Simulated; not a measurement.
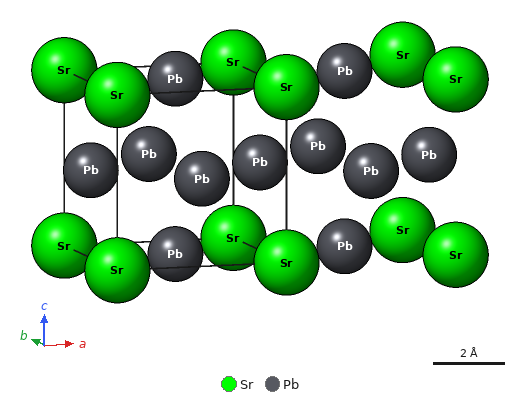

This is a symmetric starting cell of SrPb$_{3}$. A spheres-only model of the cell of the calculation, repeated 2 × 1 × 1 with one cell outlined, seen slightly off an axis.

These are results of DFT PBE, scalar-relativistic, plane waves, PAW, not measurements. Set-up: plane-wave cutoff 420 eV; k-point mesh 8 × 8 × 8; occupations gaussian; smearing width 0.1 eV; no spin polarisation.

The variant: All lengths are scaled by −3.3 % (volume −9.6 %), the atoms keeping their fractional coordinates. No relaxation follows. The starting cell wasn't computed here and needn't be at equilibrium, so pressure and forces aren't due to the change alone.

> Predict the response.

The pressure is 6.0 GPa (not all of it need come from the change, since the unchanged cell can be under pressure at this level too). All forces vanish by symmetry. Among the bonded contacts that change: Pb–Sr 3.539 → 3.422 Å, Pb–Pb 3.539 → 3.422 Å. The space group stays Pm-3m (No. 221).

The changed structure in the same view:

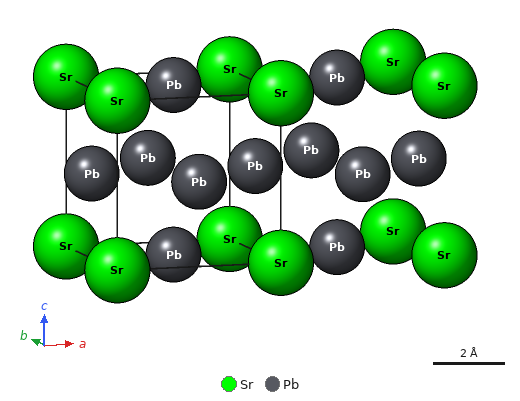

Cost: the PBE single point behind this (4 atoms in its input) took 13 s on one thread (processor not recorded). Command: `dft run input.yaml --threads 1 --pin off --max-ram 1331MiB --backend cpu --events-out ev --progress --plain --runs-dir out`. The program was a development build.
